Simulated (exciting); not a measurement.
# Zn: 7 runs along one coordinate

System: Zn (P6₃/mmc, 2 atoms in the cell).
Method: Kohn-Sham DFT of a periodic cell, PBE, all-electron LAPW+lo, shipped species files, no spin polarisation (exciting sodium).

The 7 runs differ only in the geometry, by an even scaling of the cell at fixed fractional positions. The structure derives from an entry of the Crystallography Open Database.

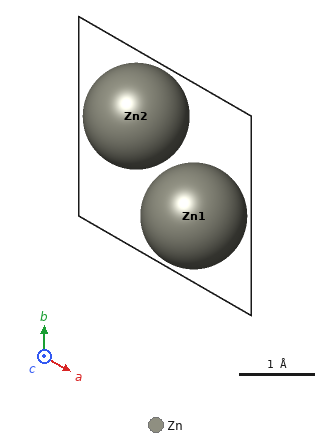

Figure 1. The structure of run 4 (spheres-only view of the cell of the calculation, along the c axis; atoms are numbered from 1 in the order of the input).

### Input of run 4
```
<input>
  <title>Zn</title>
  <structure speciespath="./" tshift="false">
    <crystal scale="1">
      <basevect>5.045568752751 0.000000000000 0.000000000000</basevect>
      <basevect>-2.522784376375 4.369590716415 0.000000000000</basevect>
      <basevect>0.000000000000 0.000000000000 9.384379934892</basevect>
    </crystal>
    <species speciesfile="Zn.xml" rmt="2">
      <atom coord="0.666666666700 0.333333333300 0.750000000000"/>
      <atom coord="0.333333333300 0.666666666700 0.250000000000"/>
    </species>
  </structure>
  <groundstate do="fromscratch" ngridk="11 11 6" rgkmax="9" gmaxvr="14" lmaxapw="10" lmaxmat="10" lmaxvr="8" xctype="GGA_PBE" stype="Fermi Dirac" swidth="0.00183747" nempty="10" ValenceRelativity="iora*" epsengy="1e-05" epspot="1e-05" maxscl="60" tforce="true" outputlevel="normal"/>
</input>
```

Command:
```bash
OMP_NUM_THREADS=1 exciting_smp
```

Run 6 has the same physical settings and fractional positions; its lattice vectors (Å) are:
```
   2.705136    0.000000    0.000000
  -1.352568    2.342716    0.000000
   0.000000    0.000000    5.031350
```

### Results, with one run withheld

| run | volume per atom (Å³) | free energy per atom, from the lowest run given (meV) |
| --- | --- | --- |
| 1 | 14.410 | 10.00 |
| 2 | 14.716 | 3.34 |
| 3 | 15.023 | 0.30 |
| 4 | 15.330 | 0.00 |
| 5 | 15.636 | 2.70 |
| 6 | 15.943 | ? |
| 7 | 16.249 | 14.67 |

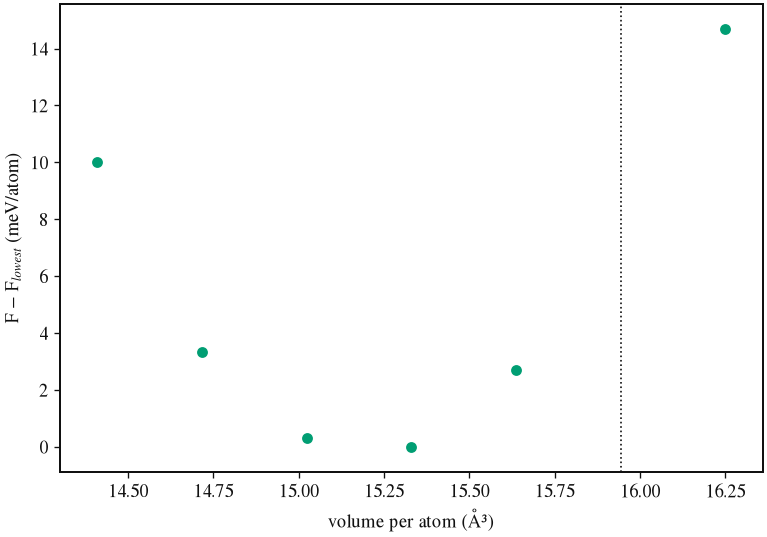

Figure 2. Free energy per atom of the runs given; the dotted line marks run 6.

What should run 6 give?

A cubic polynomial in V^(−2/3) (the Birch–Murnaghan form), fitted to the 6 runs given, misses them by at most 0.09 meV per atom. With x = V^(−2/3) − 0.16291 Å⁻², it reads F = −0.20479 − 87.453 x + 2.9549e+05 x² + 1.0145e+06 x³ (meV per atom). At run 6 it gives 7.63 meV per atom, and the run itself gives 7.63. The fit has its minimum at 15.188 Å³ per atom, where V d²F/dV² gives 73.8 GPa. Cell shape and fractional positions are held, so this is the stiffness under even scaling; the relaxed bulk modulus wasn't computed.

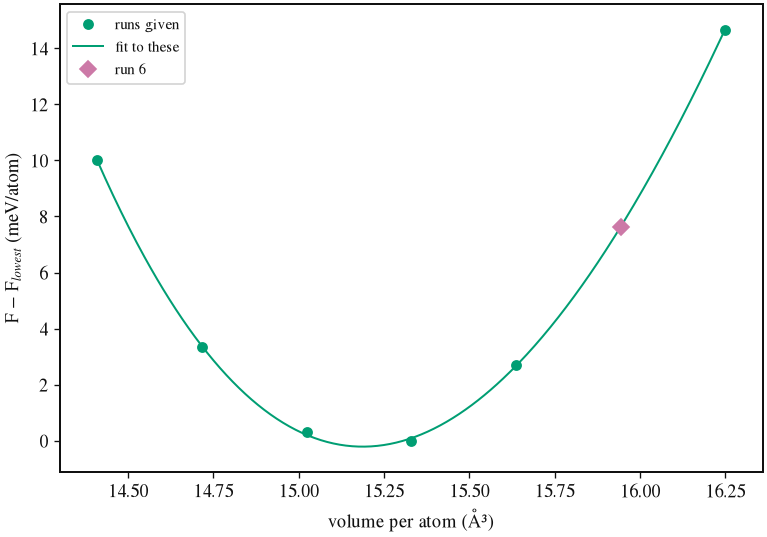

Figure 3. The fit and the withheld run.

### Some lines of the output (run 6)
```
[...]
 DOS at Fermi energy (states/Ha/cell)       :        15.80889134
 Absolute change in total energy   (target) :  0.154881E-04  ( 0.100000E-04)
 Total energy                               :     -3592.22947535
 Fermi energy                               :         0.24437041
 DOS at Fermi energy (states/Ha/cell)       :        15.80888256
 Absolute change in total energy   (target) :  0.113665E-04  ( 0.100000E-04)
 Total energy                               :     -3592.22947488
 DOS at Fermi energy (states/Ha/cell)       :        15.80888174
 Absolute change in total energy   (target) :  0.470328E-06  ( 0.100000E-04)
 Total energy                               :     -3592.22947474
 DOS at Fermi energy (states/Ha/cell)       :        15.80888170
 Absolute change in total energy   (target) :  0.140345E-06  ( 0.100000E-04)
 Total energy                               :     -3592.22947475
 DOS at Fermi energy (states/Ha/cell)       :        15.80888169
```

Wall-clock times with 2 atoms in the input: PBE equation of state (6 runs), 2.4 to 3.2 min each; PBE single point, 2.9 min. They ran on one thread of Arm Neoverse V1. Each time covers all that its run computed. The hosts were shared with other jobs.
